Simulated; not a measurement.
System: CaZn₂As₂, space group P-3m1 (No. 164).

Structure:
```cif
data_structure
_symmetry_space_group_name_H-M 'P 1'
_symmetry_Int_Tables_number 1
_cell_length_a 4.1198
_cell_length_b 4.1198
_cell_length_c 6.9035
_cell_angle_alpha 90.000
_cell_angle_beta 90.000
_cell_angle_gamma 120.000
_cell_volume 101.48
loop_
_atom_site_label
_atom_site_type_symbol
_atom_site_fract_x
_atom_site_fract_y
_atom_site_fract_z
_atom_site_occupancy
Ca1 Ca 0.00000 0.00000 0.00000 1
Zn1 Zn 0.33333 0.66667 0.63068 1
Zn2 Zn 0.66667 0.33333 0.36932 1
As1 As 0.33333 0.66667 0.25714 1
As2 As 0.66667 0.33333 0.74286 1
```

Computed with an electronic-structure code: perturbation theory at the zone centre of a relaxed insulator, optical modes (intensities summed over a level), dielectric tensors and Born charges, a negative frequency is imaginary, spin-unpolarised plane waves. Level: PBEsol.

```tsv
setting	value
periodic directions	3
potentials	PAW
wave cutoff	420 eV
k mesh	6×6×4
```

What does the calculation give for the infrared spectrum of the zone-centre phonons?

The strongest infrared line is at 198.9 cm⁻¹, followed by 165.6 (59 % of it) and 214.3 (8 % of it).

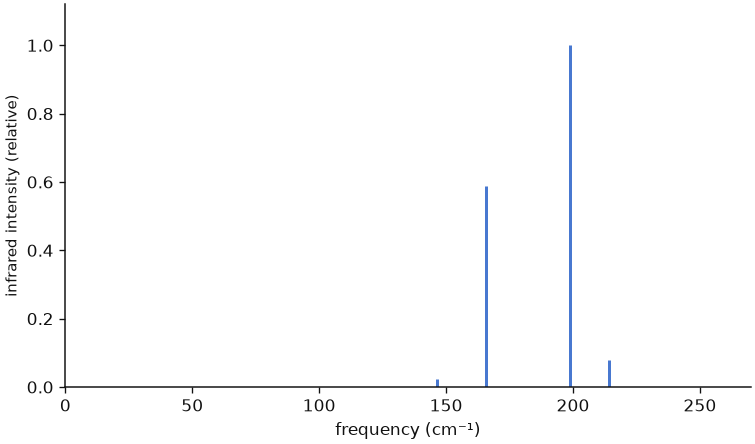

The spectrum is scaled to its strongest line. These are zero-field (TO) frequencies; inactive modes don't show.

Keep in mind: empty bands loosely converged; response not fully shown to be converged on the k mesh; reference bands not vouched for.

Run time: the PBEsol phonon run behind this took 1.8 min (wall time) on one NVIDIA H100 GPU, with 2 threads of AMD EPYC 7R13 (Zen 3). The host was shared, so the time is rough. The program was a development build.
